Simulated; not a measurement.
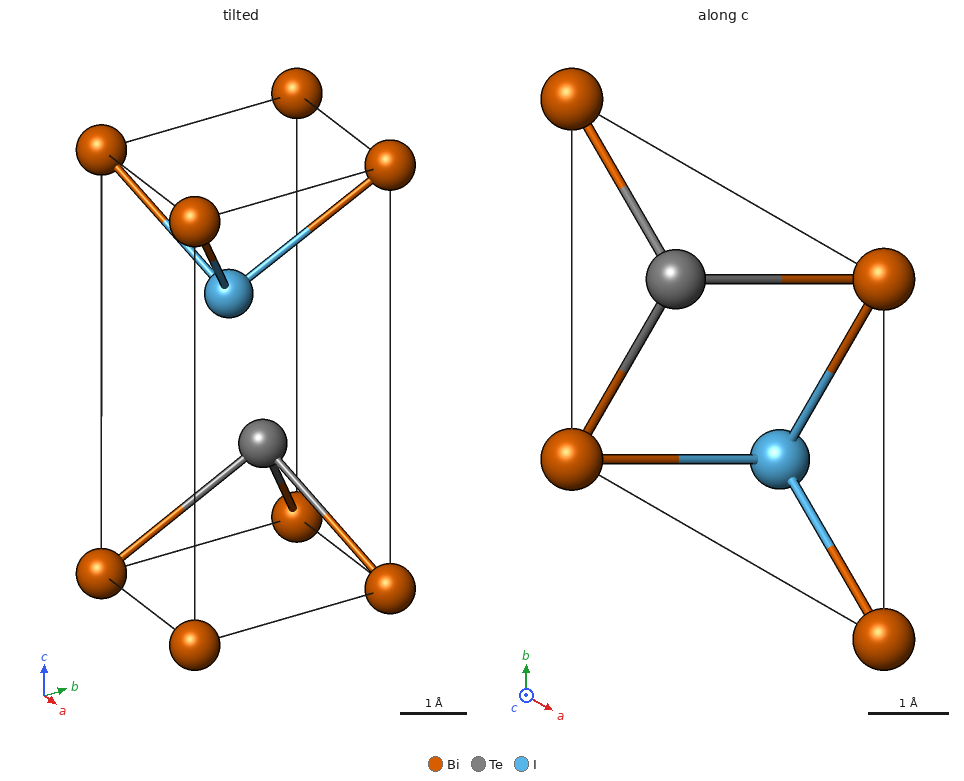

The image is a ball-and-stick drawing of a crystal, viewed slightly off an axis and along the c axis. Thin lines show the conventional unit cell, with boundary atoms drawn in all their periodic places.

Lattice: a = 4.53 Å, b = 4.53 Å, c = 6.74 Å, α = 90.00°, β = 90.00°, γ = 120.00°.

> Determine the stoichiometry.

BiTeI. The cell holds 1 Bi, 1 Te, 1 I, counting shared atoms by their share.

> What is the Hermann-Mauguin symbol of the space group?

P3m1 (No. 156), with Bi on 1a, Te on 1b and I on 1c.

> What lies around I?

Each I has three Bi in a trigonal pyramidal arrangement at about 3.2 Å.

> What kind of network do the bonds form?

The contacts within bonding distance build BiTeI layers parallel to (001).

The structure comes from a structure listed in the Materials Project, with elements exchanged, so it need not be a known form of the compound. The cell was then strained or its atoms displaced on purpose. It was run through an electronic-structure code as a DFT input.

At this level of theory the cell isn't at rest (forces up to 1.5 eV/Å), so its distances can differ from those at equilibrium, the more so the softer the solid.

The PBE single point behind this (3 atoms in its input) took 19 s of wall time on one thread (processor not recorded). The command was `dft run input.yaml --threads 1 --pin off --max-ram 1331MiB --backend cpu --events-out ev --progress --plain --runs-dir out`. The program was a development build.
